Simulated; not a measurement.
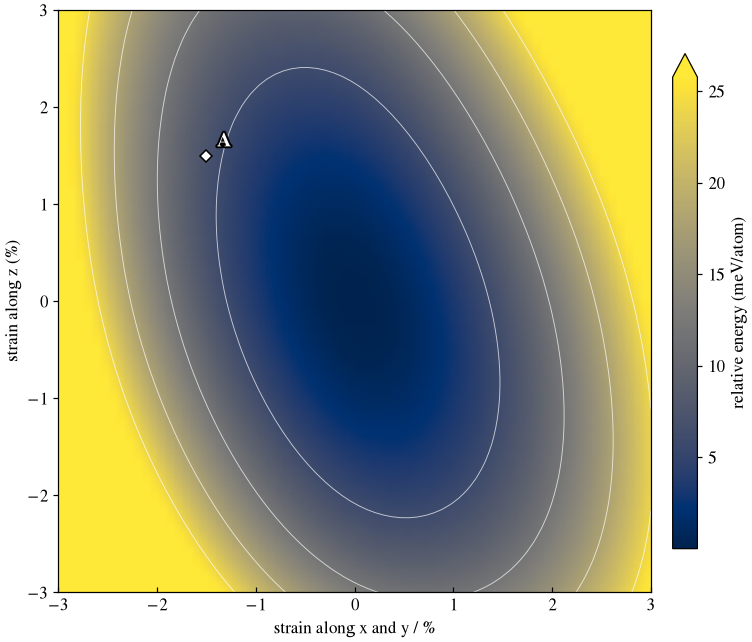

SrTiO3 (Pm-3m, No. 221; 5 atoms in the cell). 
- The cell is strained homogeneously, by one strain along x and y and another along z, with fractional coordinates fixed (x, y and z along the cube axes).
- Coordinates scanned: (1) strain along x and y; (2) strain along z.
- Grid: 5 × 5 points.
- Points are written as (first, second).
- Energies are in meV/atom, from the lowest grid point.
- These are results of DFT PBEsol, scalar-relativistic, plane waves, PAW, not measurements. Settings: cutoff 420 eV, k-mesh 8×8×8, gaussian smearing 0.05 eV, no spin polarisation.

The picture shows a smooth colour map with a few white contour lines, one colour for all values above the top of the scale, the point A. Between grid points the surface is interpolated.

> Which way does the force act at A, and how strong is it?

A, at (−1.5 %, 1.5 %), is not a stationary point. The computed force is 8.5 meV/atom for each 1 % towards larger values of strain along x and y and 1.3 meV/atom for each 1 % towards smaller values of strain along z.
